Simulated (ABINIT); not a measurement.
## Optical-spectrum calculation of Ta2N (part 2 of 2)

The same run, continued: Ta2N (3 atoms in the cell); Kohn-Sham DFT of a periodic cell, LDA, PseudoDojo NC SR LDA v0.4.1 standard, no spin polarisation (ABINIT 10.8.3); cutoff 1142.88 eV, 12×12×8 k-mesh, fermi-dirac of 0.05 eV. The structure derives from a Materials Project entry.

Geometry of the input (Å; fractional positions):
```
3.1129  0.0000  0.0000
-1.5564  2.6958  0.0000
0.0000  0.0000  4.8698
Ta 0.3333  0.6667  0.2547
Ta 0.6667  0.3333  0.7453
N  0.0000  0.0000  0.0000
```

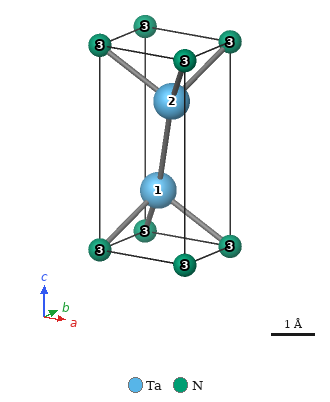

Figure 1. The structure (ball-and-stick view of the cell of the calculation, seen slightly off an axis; atoms are numbered from 1 in the order of the input). An atom can appear more than once, as a periodic image.

### What the program printed, continued
```
 ------------------------------------------------
 Atom  Sphere_radius  Integrated_density
    1        2.00000          9.23619277
    2        2.00000          9.23619277
    3        2.00000          5.31136941
================================================================================

 ----iterations are completed or convergence reached----

 Mean square residual over all n,k,spin=   20.404E-07; max=  71.241E-05
 reduced coordinates (array xred) for    3 atoms
       0.333333333333      0.666666666667      0.254711000000
       0.666666666667      0.333333333333      0.745289000000
       0.000000000000      0.000000000000      0.000000000000
 rms dE/dt=  4.8064E-02; max dE/dt=  1.0196E-01; dE/dt below (all hartree)
    1       0.000000000000      0.000000000000      0.101958652493
    2       0.000000000000      0.000000000000     -0.101958652493
    3       0.000000000000      0.000000000000      0.000000000000

 cartesian coordinates (angstrom) at end:
    1     -0.00000000000000     1.79721142840000     1.24040207095100
    2      1.55643075300000     0.89860571420000     3.62943892904900
    3      0.00000000000000     0.00000000000000     0.00000000000000

 cartesian forces (hartree/bohr) at end:
    1     -0.00000000000000    -0.00000000000000    -0.01107925193386
    2     -0.00000000000000    -0.00000000000000     0.01107925193386
    3     -0.00000000000000    -0.00000000000000    -0.00000000000000
 frms,max,avg= 5.2228094E-03 1.1079252E-02   0.000E+00  0.000E+00  0.000E+00 h/b

 cartesian forces (eV/Angstrom) at end:
    1     -0.00000000000000    -0.00000000000000    -0.56971804091637
    2     -0.00000000000000    -0.00000000000000     0.56971804091637
    3     -0.00000000000000    -0.00000000000000    -0.00000000000000
 frms,max,avg= 2.6856766E-01 5.6971804E-01   0.000E+00  0.000E+00  0.000E+00 e/A
 length scales=  1.889726125908  1.889726125908  1.889726125908 bohr
              =  1.000000000000  1.000000000000  1.000000000000 angstroms
 Fermi (or HOMO) energy (hartree) =   0.52230   Average Vxc (hartree)=  -0.49895
 Eigenvalues (hartree) for nkpt= 124  k points:
 kpt#   1, nband= 20, wtk=  0.00174, kpt=  0.0000  0.0000  0.0625 (reduced coord)
  -1.99811   -1.99534   -0.78516   -0.75899   -0.75899   -0.75444   -0.75444   -0.75053
  -0.10648    0.21508    0.30186    0.30186    0.34719    0.49527    0.51231    0.51231
   0.53347    0.53347    0.53775    0.56823
      occupation numbers for kpt#   1
   2.00000    2.00000    2.00000    2.00000    2.00000    2.00000    2.00000    2.00000
   2.00000    2.00000    2.00000    2.00000    2.00000    2.00000    1.99133    1.99133
   0.00456    0.00456    0.00044    0.00000
 prteigrs : prtvol=0 or 1, do not print more k-points.

--- !EnergyTerms
iteration_state     : {dtset: 1, }
comment             : Components of total free energy in Hartree
kinetic             :  4.13005983448507E+01
hartree             :  1.65196976740940E+01
xc                  : -3.24360504478322E+01
Ewald energy        : -1.08472771474432E+02
psp_core            :  5.46458200362987E+00
local_psp           : -7.10760358057444E+01
non_local_psp       :  7.90287536355688E+00
internal            : -1.40797104341878E+02
'-kT*entropy'       : -3.79359065802500E-04
total_energy        : -1.40797483700943E+02
total_energy_eV     : -3.83129471144859E+03
band_energy         : -1.26780676364388E+01
...

 Cartesian components of stress tensor (hartree/bohr^3)
  sigma(1 1)=  5.55966252E-04  sigma(3 2)=  0.00000000E+00
  sigma(2 2)=  5.55966253E-04  sigma(3 1)=  0.00000000E+00
  sigma(3 3)=  5.41581846E-04  sigma(2 1)=  0.00000000E+00

-Cartesian components of stress tensor (GPa)         [Pressure= -1.6216E+01 GPa]
- sigma(1 1)=  1.63570919E+01  sigma(3 2)=  0.00000000E+00
- sigma(2 2)=  1.63570919E+01  sigma(3 1)=  0.00000000E+00
- sigma(3 3)=  1.59338880E+01  sigma(2 1)=  0.00000000E+00

================================================================================
== DATASET  2 ==================================================================

--- !DatasetInfo
iteration_state: {dtset: 2, }
dimensions: {natom: 3, nkpt: 124, mband: 26, nsppol: 1, nspinor: 1, nspden: 1, mpw: 3621, }
cutoff_energies: {ecut:  42.0, pawecutdg:  -1.0, }
electrons: {nelect:   3.10000000E+01, charge:   0.00000000E+00, occopt:   3.00000000E+00, tsmear:   1.83746611E-03, }
meta: {optdriver: 0, ionmov: 0, optcell: 0, iscf: -3, paral_kgb: 0, }
...

 mkfilename : getden/=0, take file _DEN from output of DATASET   1.

 Exchange-correlation functional for the present dataset will be:
  LDA: Perdew-Wang 92 LSD fit to Ceperley-Alder data - ixc=7
  J.P.Perdew and Y.Wang, PRB 45, 13244 (1992)

 Real(R)+Recip(G) space primitive vectors, cartesian coordinates (Bohr,Bohr^-1):
 R(1)=  5.8824557  0.0000000  0.0000000  G(1)=  0.1699970  0.0981478  0.0000000
 R(2)= -2.9412279  5.0943561  0.0000000  G(2)=  0.0000000  0.1962957  0.0000000
 R(3)=  0.0000000  0.0000000  9.2026658  G(3)=  0.0000000  0.0000000  0.1086642
 Unit cell volume ucvol=  2.7577927E+02 bohr^3
 Angles (23,13,12)=  9.00000000E+01  9.00000000E+01  1.20000000E+02 degrees

 getcut: wavevector=  0.0000  0.0000  0.0000  ngfft=  36  36  54
         ecut(hartree)=     42.000   => boxcut(ratio)=   2.01136
--------------------------------------------------------------------------------

================================================================================

--- !BeginCycle
iteration_state: {dtset: 2, }
solver: {iscf: -3, nstep: 120, nline: 4, wfoptalg: 0, }
tolerances: {tolwfr: 1.00E-12, }
...

     iter   Etot(hartree)      deltaE(h)  residm     vres2
 Non-SCF case, kpt    1 (  0.00000  0.00000  0.06250), residuals and eigenvalues=
  1.74E-13  1.93E-13  6.49E-13  1.35E-13  1.05E-13  4.22E-13  7.26E-13  9.86E-14
  2.78E-13  5.02E-13  2.78E-13  3.23E-13  2.28E-13  5.18E-13  3.71E-13  7.83E-13
  9.08E-13  1.36E-13  4.49E-13  3.81E-13  2.36E-13  2.50E-13  3.13E-12  7.85E-11
  2.17E-09  5.12E-07
 -1.9981E+00 -1.9953E+00 -7.8516E-01 -7.5899E-01 -7.5899E-01 -7.5444E-01
 -7.5444E-01 -7.5053E-01 -1.0648E-01  2.1508E-01  3.0186E-01  3.0186E-01
  3.4719E-01  4.9527E-01  5.1231E-01  5.1231E-01  5.3347E-01  5.3347E-01
  5.3775E-01  5.6823E-01  5.6823E-01  7.0204E-01  7.6548E-01  7.6548E-01
  8.9075E-01  9.9099E-01
 prteigrs : prtvol=0 or 1, do not print more k-points.

--- !ResultsGS
iteration_state: {dtset: 2, }
comment   : Summary of ground state results
lattice_vectors:
- [  5.8824557,   0.0000000,   0.0000000, ]
- [ -2.9412279,   5.0943561,   0.0000000, ]
- [  0.0000000,   0.0000000,   9.2026658, ]
lattice_lengths: [   5.88246,    5.88246,    9.20267, ]
lattice_angles: [ 90.000,  90.000, 120.000, ] # degrees, (23, 13, 12)
lattice_volume:   2.7577927E+02
convergence: {deltae:  0.000E+00, res2:  0.000E+00, residm:  9.997E-13, diffor:  0.000E+00, }
etotal    :  -1.40797484E+02
entropy   :   0.00000000E+00
fermie    :   5.22296854E-01
cartesian_stress_tensor: null
pressure_GPa: null
xred      :
- [  3.3333E-01,   6.6667E-01,   2.5471E-01, Ta]
- [  6.6667E-01,   3.3333E-01,   7.4529E-01, Ta]
- [  0.0000E+00,   0.0000E+00,   0.0000E+00,  N]
cartesian_forces: null
force_length_stats: {min: null, max: null, mean: null, }
...

 Integrated electronic density in atomic spheres:
 ------------------------------------------------
 Atom  Sphere_radius  Integrated_density
    1        2.00000          9.23619274
    2        2.00000          9.23619274
    3        2.00000          5.31136941
================================================================================

 ----iterations are completed or convergence reached----

 Mean square residual over all n,k,spin=   46.572E-14; max=  99.971E-14
 reduced coordinates (array xred) for    3 atoms
       0.333333333333      0.666666666667      0.254711000000
       0.666666666667      0.333333333333      0.745289000000
       0.000000000000      0.000000000000      0.000000000000

 cartesian coordinates (angstrom) at end:
    1     -0.00000000000000     1.79721142840000     1.24040207095100
    2      1.55643075300000     0.89860571420000     3.62943892904900
    3      0.00000000000000     0.00000000000000     0.00000000000000
 length scales=  1.889726125908  1.889726125908  1.889726125908 bohr
              =  1.000000000000  1.000000000000  1.000000000000 angstroms
 Eigenvalues (hartree) for nkpt= 124  k points:
 kpt#   1, nband= 26, wtk=  0.00174, kpt=  0.0000  0.0000  0.0625 (reduced coord)
  -1.99811   -1.99534   -0.78516   -0.75899   -0.75899   -0.75444   -0.75444   -0.75053
  -0.10648    0.21508    0.30186    0.30186    0.34719    0.49527    0.51231    0.51231
   0.53347    0.53347    0.53775    0.56823    0.56823    0.70204    0.76548    0.76548
   0.89075    0.99099
      occupation numbers for kpt#   1
   2.00000    2.00000    2.00000    2.00000    2.00000    2.00000    2.00000    2.00000
   2.00000    2.00000    2.00000    2.00000    2.00000    2.00000    1.99133    1.99133
   0.00456    0.00456    0.00044    0.00000    0.00000    0.00000    0.00000    0.00000
   0.00000    0.00000
 prteigrs : prtvol=0 or 1, do not print more k-points.

--- !EnergyTerms
iteration_state     : {dtset: 2, }
comment             : Components of total free energy in Hartree
kinetic             :  4.13005980706291E+01
hartree             :  1.65196976740940E+01
xc                  : -3.24360504478322E+01
Ewald energy        : -1.08472771474432E+02
psp_core            :  5.46458200362987E+00
local_psp           : -7.10760358057444E+01
non_local_psp       :  7.90287541431986E+00
internal            : -1.40797104565336E+02
'-kT*entropy'       : -3.79359067257387E-04
total_energy        : -1.40797483924403E+02
...

--- !EnergyTermsDC
iteration_state     : {dtset: 2, }
comment             : '"Double-counting" decomposition of free energy'
band_energy         : -1.26780676354932E+01
Ewald energy        : -1.08472771474432E+02
psp_core            :  5.46458200362987E+00
xc_dc               : -2.51108472355796E+01
internal            : -1.40797104341875E+02
'-kT*entropy'       : -3.79359067257387E-04
total_energy_dc     : -1.40797483700943E+02
...

================================================================================
== DATASET  3 ==================================================================

--- !DatasetInfo
iteration_state: {dtset: 3, }
dimensions: {natom: 3, nkpt: 124, mband: 22, nsppol: 1, nspinor: 1, nspden: 1, mpw: 3621, }
cutoff_energies: {ecut:  42.0, pawecutdg:  -1.0, }
electrons: {nelect:   3.10000000E+01, charge:   0.00000000E+00, occopt:   3.00000000E+00, tsmear:   1.83746611E-03, }
meta: {optdriver: 8, wfk_task: 7, }
...

 mkfilename : getwfk/=0, take file _WFK from output of DATASET   2.

 Exchange-correlation functional for the present dataset will be:
  LDA: Perdew-Wang 92 LSD fit to Ceperley-Alder data - ixc=7
  J.P.Perdew and Y.Wang, PRB 45, 13244 (1992)

--------------------------------------------------------------------------------

 Computation of velocity matrix elements (DDK)

 Parameters extracted from the Abinit header:
    ecut:     42.0
    nkpt:    1152
    mband:   26
    nsppol:  1
    nspinor: 1
    useylm:  0
    inclvkb: 2
    bmin: 1, bmax: 26
    Computing diagonal and off-diagonal matrix elements
    Between band index bmin: 1, bmax: 26

== END DATASET(S) ==============================================================
================================================================================

 -outvars: echo values of variables after computation  --------
            acell      1.8897261259E+00  1.8897261259E+00  1.8897261259E+00 Bohr
           etotal1    -1.4079748370E+02
           etotal2    -1.4079748370E+02
           etotal3     0.0000000000E+00
            fcart1    -0.0000000000E+00 -0.0000000000E+00 -1.1079251934E-02
                      -0.0000000000E+00 -0.0000000000E+00  1.1079251934E-02
                      -0.0000000000E+00 -0.0000000000E+00 -0.0000000000E+00
            fcart3     0.0000000000E+00  0.0000000000E+00  0.0000000000E+00
                       0.0000000000E+00  0.0000000000E+00  0.0000000000E+00
                       0.0000000000E+00  0.0000000000E+00  0.0000000000E+00
            rprim      3.1128615060E+00  0.0000000000E+00  0.0000000000E+00
                      -1.5564307530E+00  2.6958171426E+00  0.0000000000E+00
                       0.0000000000E+00  0.0000000000E+00  4.8698410000E+00
           strten1     5.5596625245E-04  5.5596625334E-04  5.4158184593E-04
                       0.0000000000E+00  0.0000000000E+00  0.0000000000E+00
           strten3     0.0000000000E+00  0.0000000000E+00  0.0000000000E+00
                       0.0000000000E+00  0.0000000000E+00  0.0000000000E+00
           xangst     -2.3019274362E-18  1.7972114284E+00  1.2404020710E+00
                       1.5564307530E+00  8.9860571420E-01  3.6294389290E+00
                       0.0000000000E+00  0.0000000000E+00  0.0000000000E+00
             xred      3.3333333333E-01  6.6666666667E-01  2.5471100000E-01
                       6.6666666667E-01  3.3333333333E-01  7.4528900000E-01
                       0.0000000000E+00  0.0000000000E+00  0.0000000000E+00
 Calculation completed.
```

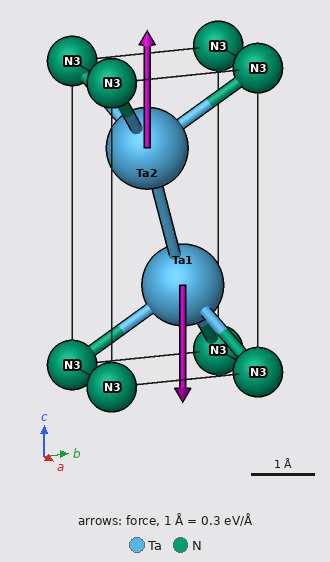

Figure 2. Forces on the atoms as pink arrows (ball-and-stick view of the cell of the calculation, seen slightly off an axis; atoms are numbered from 1 in the order of the input). The largest act on Ta1, Ta2 (0.57 eV/Å). The geometry is not a stationary point of this energy.

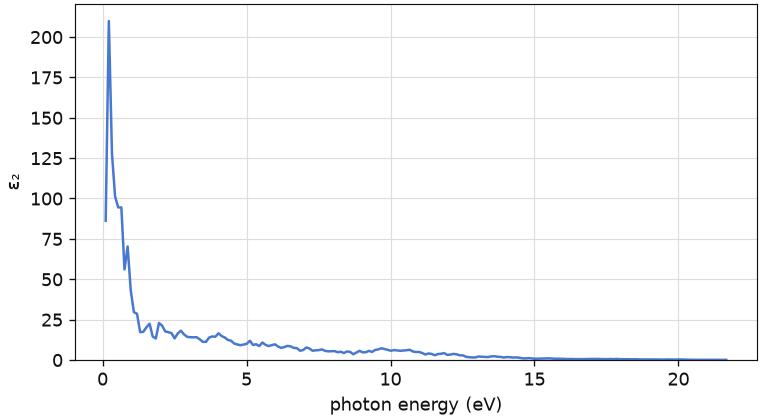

Figure 3. Imaginary part of the dielectric function (first component that the program prints). The highest peak, 209.8, lies at 0.22 eV.

### Summary

- outcome: converged
- space group (tolerance 0.01 Å): P-3m1 (164)
- electrons treated: 31
- free energy: −3831.2947 eV
- Fermi energy: 14.212 eV
- pressure: −16.22 GPa
- largest force (length of the vector): 0.570 eV/Å
- hardware: 1 thread of Arm Neoverse V2, 24 GiB of memory available, shared host

### Notes

Points of doubt noted for this run: no intraband term. Spin–orbit coupling is left out, which matters for Ta. The cell holds an odd number of electrons but the run has no spin polarisation. The cell is under a tension of 16.2 GPa at this level, so it is not at its volume of zero pressure.
